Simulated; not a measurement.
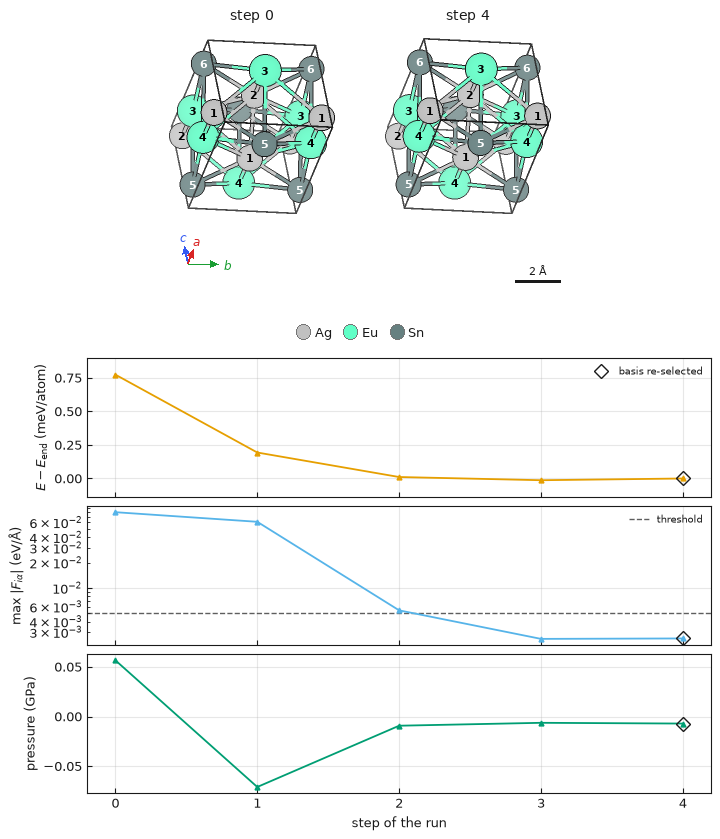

First and last geometry of a relaxation of solid EuAgSn (set up in C2/m), with the history of the run. A ball-and-stick model of the conventional cell (2 times the calculation's cell), seen from a free direction. Lengths and directions refer to the drawn axes.

Theory: DFT PBE, scalar-relativistic, plane waves, PAW.

The input:
```yaml
crystal:
  lattice:
    - [5.67569142, -2.42375913, 0.0]
    - [5.67569142, 2.42375913, 0.0]
    - [-5.28602262, 0.0, 5.77963527]
  atoms:
    - { symbol: Ag, position: [0.83668533, 0.83668533, 0.28747398] }
    - { symbol: Ag, position: [0.16331467, 0.16331467, 0.71252602] }
    - { symbol: Eu, position: [0.46065476, 0.46065476, 0.70310315], spin: 7.45 }
    - { symbol: Eu, position: [0.53934524, 0.53934524, 0.29689685], spin: 7.45 }
    - { symbol: Sn, position: [0.16532546, 0.16532546, 0.11298592] }
    - { symbol: Sn, position: [0.83467454, 0.83467454, 0.88701408] }
basis:
  ecutwfc: 420
kpoints:
  mp_grid: { grid: [8, 8, 6] }
hamiltonian:
  xc: pbe
scf:
  occupations: { method: gaussian, width: 0.05 }
  lower_state_search: "off"
output:
  forces: true
  stress: true
  eigenvalues: true
  populations: true
  hubbard: { sites: [{ species: Eu, l: f }] }
  write_density: true
  write_potential: true
  elf: true
  volumetric_format: npy
magnetization:
  spin_polarized: true
relax:
  adjacent_minimum: "off"
  f_tol: 0.005
  max_steps: 80
  cell: { stress_tol: 0.05 }
```

Command:
```bash
dft run input.yaml --threads 8 --pin off --max-ram 14336MiB --backend cpu --events-out ev --progress --plain --runs-dir out
```

Did the run converge, and what did it change?

It converged. The energy falls by 0.8 meV per atom in 3 accepted moves (4 points after the start). The largest force component goes from 0.079 to 0.0025 eV/Å. The pressure goes from 0.06 to −0.01 GPa. The SCF was repeated once at an unchanged geometry on a basis and grid sized afresh for the cell, which shifted the energy by less than 0.05 meV per atom at most. The largest moves relative to the cell, 0.015 Å, are those of Sn5 and Sn6. Sn5 goes roughly along −c. Largest moves by element: Sn 0.015 Å, Ag 0.012 Å, Eu 0.008 Å. Cell: a 11.351 → 11.360 Å (+0.1 %), b 4.848 → 4.840 Å (−0.2 %), c 7.832 → 7.766 Å (−0.9 %), β 132.4° → 131.9°. Volume −0.1 %. Some distances before and after: Ag1–Eu3 3.577 → 3.614 Å, Sn5–Sn6 2.873 → 2.906 Å, Ag1–Sn6 3.121 → 3.089 Å, Ag1–Eu3 (another image) 3.503 → 3.480 Å. The space group stays C2/m (No. 12).

Limits of the set-up: 4f states are treated without a Hubbard U.

Timing: the PBE cell relaxation behind this (6 atoms in its input) took 2.4 min of wall time on 8 threads of Arm Neoverse V2, with a peak memory of 2 GiB. The host was shared with other jobs. The program was a development build.
